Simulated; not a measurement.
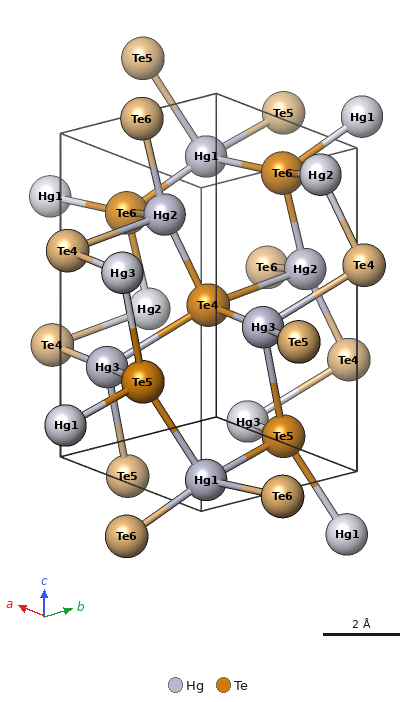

Fig. 1: The input geometry (ball-and-stick view of the cell of the calculation, seen at an oblique angle; neighbours outside the cell are drawn fainter; atoms are numbered from 1 in the order of the input). An atom can appear more than once, as a periodic image.

**HgTe: band-structure calculation (part 1 of 2)**

The run: band-structure calculation of HgTe (P3₁21, 6 atoms in the cell). Method and program: DFT, PBE with spin-orbit coupling, plane waves, PAW.

The structure derives from a Materials Project entry. The geometry comes from this level: r2scan-rvv10. Figures and captions count atoms from 1; the log counts them from 0 in places.

### Output
```
scf.n_extra_bands = 10 over 108 filled bands (N_el = 108.0): the run solves 118 bands
Engine: dft, aarch64-unknown-linux-gnu
Pseudopotentials: kind: paw_fr
Pseudopotential: Hg, paw_fr, valence charge 20, recommended cutoff 420 eV (normal), Hg.paw#standard-fr
Pseudopotential: Te, paw_fr, valence charge 16, recommended cutoff 420 eV (normal), Te.paw#standard-fr
Functional definition: PBE
  parameter kappa = 0.804
  parameter beta = 0.06672455060314922
  exchange = pbe_x(kappa = kappa, mu = beta*pi^2/3)
  correlation = pbe_c(beta = beta)
non-collinear run that drives no moment, with spin-orbit: no starting moment large enough to seed its density (crystal.atoms[].spin), no starting occupations that ask for one, no magnetisation constraint and no magnetic field, so the semilocal B_xc is pinned to zero
Crystal: 6 atoms, lattice volume = 185.573 Å³
Basis set: ecut = 420 eV, 3653 PW (Γ), exchange–correlation on 64×64×144 points (8 copies of the dense FFT grid, shifted against one another)
Bands: 118, of which v1, the nominal top of the filled ones, is band 108 counted from 1 (107 counted from 0)
Symmetry: 6 space group operations + 6 with time reversal
Magnetic group: BNS 152.34 (UNI 1264), of the structure as read, at distance tolerance 5.7e-5 Å
k-points: 24 of 144 (time reversal used)
Projection manifold: j_resolved (fully-relativistic pseudo-atomic orbitals)
Non-local potential: Hg, projectors of the file, l = 0: 3, l = 1: 4, l = 2: 4, l = 3: 2
Non-local potential: Te, projectors of the file, l = 0: 2, l = 1: 4, l = 2: 4, l = 3: 4
PAW form: soft (Blöchl's): semilocal exchange-correlation on the pseudo side does not see the compensation charge
PAW one-centre angular grid: Hg, 590 points (default); XC on 64 Gauss nodes
PAW one-centre angular grid: Te, 590 points (default); XC on 64 Gauss nodes
Initial density: superposition of atomic densities (chi_scale 0.1, normalization cell, long waves kept (reshape's long-wave potential 0.00 eV rms))
Initial wavefunctions: pseudopotential atomic-orbital guess
Functional: x = pbe(κ = 0.804, μ = 0.2195149727645171), c = pbe(β = 0.06672455060314922)
SCF iter   1: F=—  HF=-62511.208928 eV  |F-HF|=—  |Δ(HF+E_count)|=         —  Δρ=2.26e-2  dr2=1.24e0  dr2_m=0.00e0 (ungated)  ethr=3.10e-3  |M|=0.00e0 ∫|m|=0.00e0 μB  |m|>n=0.0e0 m-floor=0.0e0 τ_xc=0.0e0  β_m=0.30  ⟨swp⟩=7.5  Hψ=13524  notcnv=0
preconditioner: auto → Resta (q_TF=auto, 2.493 Å⁻¹)  ε∞=7.2  [insulator: Δε(μ)=0.606 eV  Ē_g=8.044 eV  σ=0.020 eV  W_gap=1.00  n_scr=50 (ndim 8)  ℏωp=20.0 eV  f_vac=0.047  D(μ)=0.00/eV (n_scr^D=0)  ε∞_Penn≈7.2]
spin=Noncollinear: Resta preconditioning applied to the charge; magnetization (m_x, m_y, m_z) channels mix plain (no charge-response kernel on spin).
SCF iter   2: F=—  HF=-62511.050966 eV  |F-HF|=—  |Δ(HF+E_count)|=   1.58e-1  Δρ=1.60e-2  dr2=5.98e-1  dr2_m=0.00e0 (ungated)  ethr=1.15e-3  |M|=0.00e0 ∫|m|=0.00e0 μB  |m|>n=0.0e0 m-floor=0.0e0 τ_xc=0.0e0  β_m=0.62  ⟨swp⟩=1.8  Hψ=3509  notcnv=0  defer=36
SCF iter   3: F=—  HF=-62510.906566 eV  |F-HF|=—  |Δ(HF+E_count)|=   1.44e-1  Δρ=3.17e-3  dr2=1.35e-2  dr2_m=0.00e0 (ungated)  ethr=5.54e-4  |M|=0.00e0 ∫|m|=0.00e0 μB  |m|>n=0.0e0 m-floor=0.0e0 τ_xc=0.0e0  β_m=0.81  ⟨swp⟩=3.0  Hψ=4202  notcnv=0  defer=84
SCF iter   4: F=—  HF=-62510.908653 eV  |F-HF|=—  |Δ(HF+E_count)|=   2.09e-3  Δρ=6.28e-4  dr2=7.01e-4  dr2_m=0.00e0 (ungated)  ethr=1.25e-5  |M|=0.00e0 ∫|m|=0.00e0 μB  |m|>n=0.0e0 m-floor=0.0e0 τ_xc=0.0e0  β_m=0.81  ⟨swp⟩=2.0  Hψ=5916  notcnv=0  defer=84
SCF iter   5: F=—  HF=-62510.908693 eV  |F-HF|=—  |Δ(HF+E_count)|=   4.03e-5  Δρ=2.07e-4  dr2=7.37e-5  dr2_m=0.00e0 (ungated)  ethr=6.49e-7  |M|=0.00e0 ∫|m|=0.00e0 μB  |m|>n=0.0e0 m-floor=0.0e0 τ_xc=0.0e0  β_m=0.88  ⟨swp⟩=2.0  Hψ=4764  notcnv=0  defer=84
SCF iter   6: F=—  HF=-62510.908949 eV  |F-HF|=—  |Δ(HF+E_count)|=   2.56e-4  Δρ=5.24e-5  dr2=4.73e-6  dr2_m=0.00e0 (ungated)  ethr=6.83e-8  |M|=0.00e0 ∫|m|=0.00e0 μB  |m|>n=0.0e0 m-floor=0.0e0 τ_xc=0.0e0  β_m=0.94  ⟨swp⟩=2.0  Hψ=4038  notcnv=0  defer=84
SCF iter   7: F=—  HF=-62510.908953 eV  |F-HF|=—  |Δ(HF+E_count)|=   4.21e-6  Δρ=1.21e-5  dr2=3.87e-7  dr2_m=0.00e0 (ungated)  ethr=4.38e-9  |M|=0.00e0 ∫|m|=0.00e0 μB  |m|>n=0.0e0 m-floor=0.0e0 τ_xc=0.0e0  β_m=0.97  ⟨swp⟩=2.0  Hψ=4284  notcnv=0  defer=84
SCF iter   8: F=-62510.908954 eV  HF=-62510.908954 eV  |F-HF|=3.12e-9  |Δ(HF+E_count)|=   3.71e-7  Δρ=4.62e-6  dr2=5.02e-8  dr2_m=0.00e0 (ungated)  ethr=9.26e-11  |M|=0.00e0 ∫|m|=0.00e0 μB  |m|>n=0.0e0 m-floor=0.0e0 τ_xc=0.0e0  ⟨swp⟩=15.5  Hψ=22317  notcnv=0
SCF 1 converged in 8 iterations: F = -62510.908954 eV  dr2 = 5.02e-8
  greatest PAW one-centre occupation: 1.000 electrons in one spin orbital (limit 2), on the Hg atom at site 2 (counted from 0), in its partial waves of l = 0
NSCF: frozen V_eff on 7 k-points
SCF converged after 8 iterations
Magnetization: |M| = 0.0000 μB,  M = (+0.0000, +0.0000, +0.0000) μB
Absolute magnetization: 0.0000 μB (∫|m|)
  site 0: m = (+0.0000, +0.0000, +0.0000) μB, |m| = 0.0000 μB  (R = 1.12 Å)
  site 1: m = (+0.0000, +0.0000, +0.0000) μB, |m| = 0.0000 μB  (R = 1.12 Å)
  site 2: m = (+0.0000, +0.0000, +0.0000) μB, |m| = 0.0000 μB  (R = 1.12 Å)
  site 3: m = (+0.0000, +0.0000, +0.0000) μB, |m| = 0.0000 μB  (R = 1.12 Å)
  site 4: m = (+0.0000, +0.0000, +0.0000) μB, |m| = 0.0000 μB  (R = 1.12 Å)
  site 5: m = (+0.0000, +0.0000, +0.0000) μB, |m| = 0.0000 μB  (R = 1.12 Å)
Free energy (F): -62510.908954 eV
Harris-Foulkes:  -62510.908954 eV  (|F-HF|=3.12e-9)
Internal energy: -62510.908954 eV  (E = F + TS)
E sigma→0 (E₀):  -62510.908954 eV
Entropy (-TS):   -0.000000 eV (-0.000 meV/atom)
Fermi energy:    10.223886 eV
--- Per-component energies (eV) ---
  E_band       = -2197.120023
  E_kinetic    = 2354.643874
  E_local      = -12960.030886  (includes V_loc(G=0)·N_el)
  E_nonlocal   = -758.607136
  E_hartree    = 6355.375237
  E_xc         = -1035.767210
  E_vxc        = -1101.211164  (∫ρ·V_xc dr)
  E_paw        = -43918.526483  (= ΣΔE_a)
  E_vpaw       = -2442.645705  (= ΣTr[D̂ρ^β])
  E_aug_tail   = 0.002141  (compensation charges beyond the density's cutoff)
  E_ewald      = -12547.998490
  E_smearing   = -0.000000  (= −TS)
  E_closure    = 0.000000  (closes the sum)
  Σ components = -62510.908954   (vs F -62510.908954, Δ=0.00e0)
--- Forces (eV/Å), atoms counted from 1 ---
  atom   1  Hg     0.02218627     0.03842774     0.00000000
  atom   2  Hg     0.02218627    -0.03842774     0.00000000
  atom   3  Hg    -0.04437253     0.00000000     0.00000000
  atom   4  Te    -0.06058963    -0.10494432     0.00000000
  atom   5  Te    -0.06058963     0.10494432    -0.00000000
  atom   6  Te     0.12117927    -0.00000000    -0.00000000
  max |Σ_I F_I| component: 6.64e-17 eV/Å
--- Stress (GPa, compression-positive) ---
        1.974020       0.000000      -0.000000
        0.000000       1.974020      -0.000000
        0.000000      -0.000000       1.874258
  P = ⅓ Tr σ = 1.9408 GPa (19.408 kbar)
--- Band table (eV; the first three rows and the last of 24) ---
  k-point 0: bands = ["-104.7094", "-104.7094", "-104.7094", "-104.7094", "-104.7094", "-104.7094", "-66.7887", "-66.7887", "-66.7887", "-66.7887", "-66.7887", "-66.7887", "-48.5693", "-48.5693", "-48.5693", "-48.5693", "-48.5692", "-48.5692", "-48.4746", "-48.4746", "-48.4746", "-48.4746", "-48.4745", "-48.4745", "-27.6406", "-27.6406", "-27.6397", "-27.6397", "-27.6393", "-27.6393", "-27.5463", "-27.5463", "-27.5462", "-27.5462", "-27.5462", "-27.5462", "-26.1929", "-26.1929", "-26.1925", "-26.1925", "-26.1920", "-26.1920", "-26.1216", "-26.1216", "-26.1214", "-26.1214", "-26.1211", "-26.1211", "-26.0688", "-26.0688", "-26.0687", "-26.0687", "-26.0686", "-26.0686", "-2.1685", "-2.1685", "-1.2867", "-1.2867", "-1.2712", "-1.2712", "1.7712", "1.7712", "1.8116", "1.8116", "1.9276", "1.9276", "2.1006", "2.1006", "2.1421", "2.1421", "2.1578", "2.1578", "3.2214", "3.2214", "3.2961", "3.2961", "3.6003", "3.6003", "3.6887", "3.6887", "3.7646", "3.7646", "3.8071", "3.8071", "3.9714", "3.9714", "3.9935", "3.9935", "4.0451", "4.0451", "5.3043", "5.3043", "5.3636", "5.3636", "8.0016", "8.0016", "8.2608", "8.2608", "8.4866", "8.4866", "8.7775", "8.7775", "9.6306", "9.6306", "9.7413", "9.7413", "9.9423", "9.9423", "10.4874", "10.4874", "12.0790", "12.0790", "12.0878", "12.0878", "13.0094", "13.0094", "13.0199", "13.0199"]
  k-point 1: bands = ["-104.7094", "-104.7094", "-104.7094", "-104.7094", "-104.7094", "-104.7094", "-66.7887", "-66.7887", "-66.7887", "-66.7887", "-66.7887", "-66.7887", "-48.5694", "-48.5693", "-48.5693", "-48.5692", "-48.5692", "-48.5692", "-48.4746", "-48.4746", "-48.4746", "-48.4745", "-48.4745", "-48.4745", "-27.6406", "-27.6404", "-27.6401", "-27.6396", "-27.6394", "-27.6391", "-27.5463", "-27.5463", "-27.5463", "-27.5462", "-27.5462", "-27.5462", "-26.1930", "-26.1928", "-26.1927", "-26.1922", "-26.1921", "-26.1919", "-26.1216", "-26.1215", "-26.1215", "-26.1212", "-26.1212", "-26.1211", "-26.0688", "-26.0688", "-26.0687", "-26.0687", "-26.0686", "-26.0686", "-2.1061", "-2.1023", "-1.6333", "-1.6210", "-0.9692", "-0.9561", "1.6745", "1.7202", "1.8533", "1.8621", "1.9141", "1.9256", "2.0968", "2.1142", "2.1234", "2.1443", "2.1582", "2.1669", "3.0588", "3.0693", "3.3673", "3.5110", "3.5417", "3.6333", "3.6949", "3.7026", "3.7480", "3.7673", "3.7805", "3.8140", "3.9628", "3.9799", "4.0002", "4.0065", "4.0319", "4.0479", "4.9740", "5.0265", "5.9134", "5.9458", "7.4959", "7.5492", "8.2838", "8.4042", "8.4346", "8.6408", "8.6620", "8.8713", "9.4608", "9.5989", "9.8432", "9.8460", "9.9244", "9.9713", "10.7750", "10.8129", "11.8693", "11.8722", "12.0218", "12.0396", "12.7296", "12.7540", "13.4765", "13.5301"]
```

The run behind this (6 atoms in its input) needed 77 s (wall time) on 4 threads of Arm Neoverse V1, with a peak memory of 2.1 GiB. Launch command: `dft run input.yaml --threads 4 --pin off --max-ram 5529MiB --backend cpu --events-out ev --progress --plain --runs-dir out`. The host was shared, so the time is rough. The program was a development build.
